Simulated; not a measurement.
**Nudged elastic band of LiSi16C16 (part 3 of 3)**

The same run, continued: LiSi16C16 (defect cell, 33 atoms in the cell); DFT PBE, scalar-relativistic, plane waves, PAW, no spin polarisation; cutoff 420 eV, 2×2×2 k-mesh, Gaussian smearing of 0.02 eV. The structure derives from a Materials Project entry. It belongs to a series of runs on one base structure; here: climbing-image band for the jump of Li by 2.54 A.

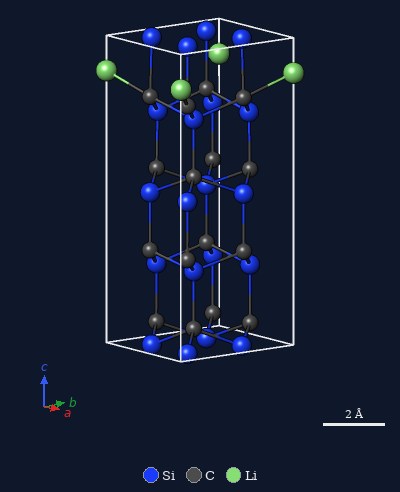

*The starting structure (ball-and-stick view of the cell of the calculation, seen slightly off an axis).*

### The last band as extended XYZ, continued
```
33
Lattice="3.0919 -5.3554 0.0000 -6.1839 0.0000 0.0000 0.0000 0.0000 -10.1486" Properties=species:S:1:pos:R:3:forces:R:3 image=2 energy=-14393.76382
Si   -1.5499   -0.8949   -2.5186    0.0165   0.0095  -0.0112
Si   -1.5607   -0.9011   -7.6173   -0.0256  -0.0148  -0.0120
Si    0.0000   -3.5703   -2.6237    0.0000   0.0000  -0.0503
Si    0.0000   -3.5703   -7.5924    0.0000   0.0000  -0.0972
Si   -4.6340   -0.8949   -2.5186   -0.0165   0.0095  -0.0112
Si   -4.6232   -0.9011   -7.6173    0.0256  -0.0148  -0.0120
Si   -3.0919   -3.5657   -2.5186    0.0000  -0.0191  -0.0112
Si   -3.0919   -3.5533   -7.6173    0.0000   0.0296  -0.0120
Si    0.0000   -1.9417   -0.0175    0.0000   0.0510  -0.2234
Si    0.0000   -1.7762   -5.0766    0.0000  -0.0129  -0.0253
Si    1.4104   -4.3846   -0.0175    0.0440  -0.0256  -0.2233
Si    1.5537   -4.4673   -5.0766   -0.0112   0.0065  -0.0253
Si   -3.0919   -1.7851    0.0292    0.0000   0.0000  -0.0332
Si   -3.0919   -1.7851   -5.0697    0.0000   0.0000  -0.0010
Si   -1.4104   -4.3846   -0.0175   -0.0440  -0.0256  -0.2234
Si   -1.5537   -4.4673   -5.0766    0.0112   0.0065  -0.0253
C    -1.5412   -0.8898   -0.5982    0.0579   0.0334  -0.0412
C    -1.5463   -0.8928   -5.7063    0.0015   0.0009  -0.0289
C     0.0000   -3.5703   -0.7442    0.0000   0.0001  -0.1153
C     0.0000   -3.5703   -5.6897    0.0000   0.0000  -0.0711
C    -4.6427   -0.8898   -0.5982   -0.0580   0.0335  -0.0412
C    -4.6376   -0.8928   -5.7063   -0.0015   0.0009  -0.0289
C    -3.0919   -3.5758   -0.5982    0.0000  -0.0669  -0.0412
C    -3.0919   -3.5699   -5.7063    0.0000  -0.0017  -0.0289
C     0.0000   -1.7760   -3.1678    0.0000  -0.0004  -0.0433
C     0.0000   -1.7952   -8.2532    0.0000   0.0323  -0.1260
C     1.5539   -4.4674   -3.1678   -0.0003   0.0002  -0.0433
C     1.5373   -4.4578   -8.2532    0.0280  -0.0162  -0.1260
C    -3.0919   -1.7851   -3.1546    0.0000   0.0000  -0.0046
C    -3.0919   -1.7851   -8.2306    0.0000   0.0000  -0.0194
C    -1.5539   -4.4674   -3.1678    0.0003   0.0002  -0.0433
C    -1.5373   -4.4578   -8.2532   -0.0280  -0.0162  -0.1260
Li    0.0000    0.0000   -9.8486    0.0000   0.0002   1.9260
33
Lattice="3.0919 -5.3554 0.0000 -6.1839 0.0000 0.0000 0.0000 0.0000 -10.1486" Properties=species:S:1:pos:R:3:forces:R:3 image=4 energy=-14393.77736
Si   -1.5529   -0.8966   -2.5427    0.0013   0.0009  -0.0055
Si   -1.5541   -0.8973   -7.6297    0.0185   0.0105   0.0643
Si    0.0000   -3.5703   -2.6150    0.0003   0.0000   0.1093
Si    0.0000   -3.5703   -7.5765   -0.0005  -0.0001   0.1064
Si   -4.6310   -0.8966   -2.5426   -0.0012   0.0005  -0.0049
Si   -4.6298   -0.8973   -7.6297   -0.0187   0.0110   0.0648
Si   -3.0920   -3.5623   -2.5426   -0.0003  -0.0014  -0.0051
Si   -3.0919   -3.5609   -7.6297    0.0004  -0.0215   0.0646
Si   -0.0003   -1.9252    0.0456   -0.0049   0.1430   0.2032
Si    0.0000   -1.7779   -5.0875    0.0001  -0.0144   0.0463
Si    1.4247   -4.3930    0.0455    0.1231  -0.0744   0.2020
Si    1.5522   -4.4665   -5.0875   -0.0124   0.0073   0.0462
Si   -3.0918   -1.7851    0.0211    0.0027   0.0002   0.0480
Si   -3.0920   -1.7851   -5.0928   -0.0001   0.0000   0.0230
Si   -1.4247   -4.3927    0.0457   -0.1235  -0.0691   0.2050
Si   -1.5523   -4.4665   -5.0875    0.0124   0.0071   0.0465
C    -1.5615   -0.9016   -0.6024   -0.0450  -0.0261   0.0603
C    -1.5462   -0.8927   -5.7190    0.0007   0.0005   0.0303
C     0.0001   -3.5703   -0.7186    0.0017   0.0002   0.1607
C     0.0000   -3.5703   -5.6866    0.0000   0.0000   0.0652
C    -4.6223   -0.9016   -0.6023    0.0456  -0.0262   0.0609
C    -4.6377   -0.8927   -5.7190   -0.0007   0.0003   0.0307
C    -3.0919   -3.5523   -0.6024    0.0002   0.0523   0.0607
C    -3.0920   -3.5700   -5.7190   -0.0001  -0.0008   0.0306
C     0.0000   -1.7775   -3.1764   -0.0001  -0.0095   0.0421
C     0.0000   -1.8058   -8.2330    0.0000  -0.0194   0.1026
C     1.5526   -4.4667   -3.1764   -0.0082   0.0047   0.0419
C     1.5280   -4.4525   -8.2330   -0.0168   0.0097   0.1024
C    -3.0919   -1.7851   -3.1780    0.0000   0.0000  -0.0024
C    -3.0919   -1.7851   -8.2427    0.0001   0.0000   0.0443
C    -1.5526   -4.4667   -3.1764    0.0082   0.0048   0.0424
C    -1.5281   -4.4525   -8.2329    0.0168   0.0097   0.1029
Li    0.0000    0.0000  -10.7122    0.0004   0.0002  -2.1898
33
Lattice="3.0919 -5.3554 0.0000 -6.1839 0.0000 0.0000 0.0000 0.0000 -10.1486" Properties=species:S:1:pos:R:3:forces:R:3 image=5 energy=-14394.72417
Si   -1.5661   -0.9042   -2.5625   -0.0554  -0.0320  -0.0285
Si   -1.5511   -0.8955   -7.6270    0.0127   0.0073   0.0637
Si    0.0000   -3.5703   -2.5858    0.0000   0.0000   0.1735
Si    0.0000   -3.5703   -7.5819   -0.0002   0.0000   0.0328
Si   -4.6178   -0.9042   -2.5625    0.0554  -0.0320  -0.0284
Si   -4.6328   -0.8955   -7.6270   -0.0128   0.0075   0.0638
Si   -3.0920   -3.5471   -2.5625    0.0000   0.0640  -0.0284
Si   -3.0919   -3.5644   -7.6270    0.0001  -0.0148   0.0637
Si   -0.0002   -1.8768    0.0533   -0.0014   0.1971   0.0833
Si    0.0000   -1.7812   -5.0891    0.0001  -0.0130   0.0461
Si    1.4666   -4.4171    0.0533    0.1703  -0.0995   0.0830
Si    1.5494   -4.4648   -5.0891   -0.0113   0.0066   0.0461
Si   -3.0918   -1.7851    0.0150    0.0013   0.0002   0.0258
Si   -3.0920   -1.7851   -5.1066   -0.0001   0.0000  -0.0076
Si   -1.4666   -4.4169    0.0534   -0.1704  -0.0979   0.0841
Si   -1.5494   -4.4648   -5.0891    0.0113   0.0065   0.0461
C    -1.5596   -0.9004   -0.6089    0.0075   0.0043   0.0250
C    -1.5455   -0.8923   -5.7183    0.0029   0.0017   0.0566
C     0.0000   -3.5703   -0.6765    0.0004   0.0001   0.2223
C     0.0000   -3.5703   -5.6913    0.0000   0.0000   0.0368
C    -4.6243   -0.9004   -0.6088   -0.0075   0.0044   0.0251
C    -4.6384   -0.8923   -5.7183   -0.0029   0.0016   0.0567
C    -3.0919   -3.5546   -0.6088    0.0001  -0.0087   0.0251
C    -3.0920   -3.5708   -5.7183    0.0000  -0.0033   0.0567
C     0.0000   -1.7815   -3.1746    0.0000  -0.0166   0.0592
C     0.0000   -1.8008   -8.2268    0.0001   0.0201   0.0774
C     1.5491   -4.4646   -3.1747   -0.0144   0.0083   0.0592
C     1.5324   -4.4550   -8.2268    0.0174  -0.0100   0.0774
C    -3.0920   -1.7851   -3.1958    0.0000   0.0000  -0.0219
C    -3.0919   -1.7851   -8.2451    0.0000   0.0000   0.0426
C    -1.5491   -4.4646   -3.1746    0.0144   0.0083   0.0592
C    -1.5324   -4.4550   -8.2268   -0.0174  -0.0101   0.0774
Li    0.0000    0.0000  -11.1295   -0.0001   0.0001  -1.6542
33
Lattice="3.0919 -5.3554 0.0000 -6.1839 0.0000 0.0000 0.0000 0.0000 -10.1486" Properties=species:S:1:pos:R:3:forces:R:3 image=6 energy=-14395.07925
Si   -1.6040   -0.9261   -2.5932    0.0283   0.0162  -0.0126
Si   -1.5450   -0.8920   -7.6177    0.0407   0.0236   0.0151
Si    0.0001   -3.5702   -2.5248   -0.0017  -0.0009  -0.0150
Si    0.0000   -3.5703   -7.5912   -0.0008  -0.0006  -0.0274
Si   -4.5799   -0.9259   -2.5932   -0.0286   0.0175  -0.0117
Si   -4.6389   -0.8920   -7.6178   -0.0404   0.0239   0.0140
Si   -3.0918   -3.5033   -2.5932    0.0009  -0.0334  -0.0116
Si   -3.0920   -3.5714   -7.6178    0.0004  -0.0471   0.0140
Si   -0.0002   -1.8285    0.0387    0.0018  -0.0013   0.0397
Si    0.0000   -1.7844   -5.0743    0.0000   0.0333  -0.0335
Si    1.5083   -4.4413    0.0388    0.0000   0.0021   0.0396
Si    1.5466   -4.4632   -5.0742    0.0288  -0.0166  -0.0338
Si   -3.0919   -1.7851   -0.0043   -0.0011  -0.0004   0.0408
Si   -3.0920   -1.7852   -5.1343    0.0003   0.0001  -0.0484
Si   -1.5084   -4.4411    0.0387   -0.0006  -0.0004   0.0398
Si   -1.5466   -4.4632   -5.0742   -0.0288  -0.0165  -0.0345
C    -1.5522   -0.8962   -0.6369    0.0129   0.0077  -0.0067
C    -1.5422   -0.8904   -5.7090    0.0016   0.0009   0.0187
C     0.0000   -3.5703   -0.6219    0.0002   0.0003  -0.0055
C     0.0000   -3.5703   -5.6848    0.0005   0.0003   0.0192
C    -4.6318   -0.8961   -0.6368   -0.0140   0.0090  -0.0081
C    -4.6417   -0.8904   -5.7090   -0.0019   0.0007   0.0187
C    -3.0920   -3.5632   -0.6368    0.0006  -0.0170  -0.0086
C    -3.0919   -3.5747   -5.7090   -0.0003  -0.0020   0.0189
C     0.0000   -1.7794   -3.1526    0.0005   0.0097   0.0029
C    -0.0001   -1.7903   -8.2264    0.0003  -0.0025  -0.0119
C     1.5510   -4.4657   -3.1526    0.0087  -0.0045   0.0030
C     1.5415   -4.4603   -8.2264   -0.0022   0.0015  -0.0120
C    -3.0919   -1.7851   -3.2362   -0.0011  -0.0007   0.0306
C    -3.0919   -1.7851   -8.2469   -0.0007  -0.0003  -0.0116
C    -1.5508   -4.4656   -3.1526   -0.0089  -0.0052   0.0026
C    -1.5415   -4.4603   -8.2264    0.0024   0.0012  -0.0113
Li   -0.0003   -0.0002  -11.5236    0.0021   0.0013  -0.0136
```

This output came from the following input.

### Input file
```yaml
crystal:
  lattice:
    - [3.0919365183, -5.3553911434, 0.0]
    - [-6.1838730365, 0.0, 0.0]
    - [0.0, 0.0, -10.1485845741]
  atoms:
    - { symbol: Si, position: [0.1665951614, 0.333187356, 0.2499953693] }
    - { symbol: Si, position: [0.170742542, 0.341427716, 0.7461813126] }
    - { symbol: Si, position: [0.666673511, 0.3333358991, 0.2559152367] }
    - { symbol: Si, position: [0.6666524419, 0.3333250684, 0.7504222027] }
    - { symbol: Si, position: [0.1665952946, 0.8334055733, 0.2499960905] }
    - { symbol: Si, position: [0.1707429485, 0.8293141144, 0.7461821231] }
    - { symbol: Si, position: [0.6668111355, 0.8334043498, 0.2499954931] }
    - { symbol: Si, position: [0.6585624988, 0.8292814033, 0.7461832043] }
    - { symbol: Si, position: [0.3458530357, 0.1729268056, 0.0055206462] }
    - { symbol: Si, position: [0.3331265747, 0.1665627983, 0.5006199598] }
    - { symbol: Si, position: [0.8270648906, 0.1728955472, 0.0055244623] }
    - { symbol: Si, position: [0.8334465347, 0.1665618453, 0.500622102] }
    - { symbol: Si, position: [0.3333230398, 0.6666607687, -0.0012145805] }
    - { symbol: Si, position: [0.3333338536, 0.6666670205, 0.4980098046] }
    - { symbol: Si, position: [0.8270643594, 0.6541684203, 0.0055242422] }
    - { symbol: Si, position: [0.8334479203, 0.6668863615, 0.5006224624] }
    - { symbol: C, position: [0.1661295062, 0.3322593469, 0.0606411672] }
    - { symbol: C, position: [0.1671543206, 0.3342906319, 0.5605913632] }
    - { symbol: C, position: [0.6666689256, 0.3333344423, 0.0688820057] }
    - { symbol: C, position: [0.6666661464, 0.3333329795, 0.5626133136] }
    - { symbol: C, position: [0.166129512, 0.8338699365, 0.0606411136] }
    - { symbol: C, position: [0.1671557956, 0.8328641662, 0.560591919] }
    - { symbol: C, position: [0.6677089766, 0.8338542814, 0.060648002] }
    - { symbol: C, position: [0.6657134461, 0.8328576875, 0.5605946188] }
    - { symbol: C, position: [0.33251279, 0.166255801, 0.3125423408] }
    - { symbol: C, position: [0.3346744066, 0.167335156, 0.8127614211] }
    - { symbol: C, position: [0.8337463392, 0.1662523952, 0.3125459595] }
    - { symbol: C, position: [0.832672565, 0.1673330807, 0.8127491335] }
    - { symbol: C, position: [0.333337456, 0.6666677112, 0.3101574745] }
    - { symbol: C, position: [0.3333325105, 0.6666643067, 0.8112840978] }
    - { symbol: C, position: [0.833745905, 0.6674917228, 0.3125454416] }
    - { symbol: C, position: [0.832675154, 0.665340666, 0.8127508881] }
    - { symbol: Li, position: [6.17895e-05, 3.01758e-05, 0.8854883472] }
basis:
  ecutwfc: 420
  xc_grid: 2
kpoints:
  mp_grid: { grid: [2, 2, 2], shift: [0.0, 0.0, 0.0] }
hamiltonian:
  xc: pbe
scf:
  occupations: { method: gaussian, width: 0.02 }
output:
  forces: true
neb:
  images: 5
  f_tol: 0.05
  max_iterations: 70
  order_check: false
  final_atoms:
    - { symbol: Si, position: [0.1729262302, 0.3458530357, 0.2555206462] }
    - { symbol: Si, position: [0.1665637765, 0.3331265747, 0.7506199598] }
    - { symbol: Si, position: [0.6666622711, 0.3333230398, 0.2487854195] }
    - { symbol: Si, position: [0.6666668332, 0.3333338536, 0.7480098046] }
    - { symbol: Si, position: [0.1728959391, 0.8270643594, 0.2555242422] }
    - { symbol: Si, position: [0.1665615588, 0.8334479203, 0.7506224624] }
    - { symbol: Si, position: [0.6541693434, 0.8270648906, 0.2555244623] }
    - { symbol: Si, position: [0.6668846894, 0.8334465347, 0.750622102] }
    - { symbol: Si, position: [0.3414288341, 0.1707429485, -0.0038178769] }
    - { symbol: Si, position: [0.3331897212, 0.1665952946, 0.4999960905] }
    - { symbol: Si, position: [0.8293148261, 0.170742542, -0.0038186874] }
    - { symbol: Si, position: [0.8334078054, 0.1665951614, 0.4999953693] }
    - { symbol: Si, position: [0.3333273735, 0.6666524419, 0.0004222027] }
    - { symbol: Si, position: [0.333337612, 0.666673511, 0.5059152367] }
    - { symbol: Si, position: [0.8292810955, 0.6585624988, -0.0038167957] }
    - { symbol: Si, position: [0.8334067856, 0.6668111355, 0.4999954931] }
    - { symbol: C, position: [0.1673392506, 0.3346744066, 0.0627614211] }
    - { symbol: C, position: [0.166256989, 0.33251279, 0.5625423408] }
    - { symbol: C, position: [0.6666682038, 0.3333325105, 0.0612840978] }
    - { symbol: C, position: [0.6666697448, 0.333337456, 0.5601574745] }
    - { symbol: C, position: [0.167334488, 0.832675154, 0.0627508881] }
    - { symbol: C, position: [0.1662541822, 0.833745905, 0.5625454416] }
    - { symbol: C, position: [0.6653394843, 0.832672565, 0.0627491335] }
    - { symbol: C, position: [0.6674939441, 0.8337463392, 0.5625459595] }
    - { symbol: C, position: [0.3322595754, 0.166129512, 0.3106411136] }
    - { symbol: C, position: [0.3342916294, 0.1671557956, 0.810591919] }
    - { symbol: C, position: [0.8338701593, 0.1661295062, 0.3106411672] }
    - { symbol: C, position: [0.8328636886, 0.1671543206, 0.8105913632] }
    - { symbol: C, position: [0.3333344833, 0.6666689256, 0.3188820057] }
    - { symbol: C, position: [0.3333331668, 0.6666661464, 0.8126133136] }
    - { symbol: C, position: [0.8338546953, 0.6677089766, 0.310648002] }
    - { symbol: C, position: [0.8328557585, 0.6657134461, 0.8105946188] }
    - { symbol: Li, position: [3.16136e-05, 6.17895e-05, 1.1354883472] }
```

Launched with:
```bash
dft run input.yaml --threads 4 --pin off --max-ram 8192MiB --backend cpu --events-out ev --progress --plain --runs-dir out
```

### Key numbers

| quantity | value |
| --- | --- |
| outcome | converged |
| highest image above the start | 1.825 eV |
| highest image above the end | 1.825 eV |
| electrons treated | 131 |
| hardware | 4 threads of AMD EPYC (Zen 3), 24 GiB of memory available, shared host |
| wall time | 1.9 min (CPU time 5.1 min) |
| peak memory | 2.1 GiB |

### Notes

The k-point mesh may be coarse for a cell of this size, so the results may not be converged. The order of the saddle point was not checked.
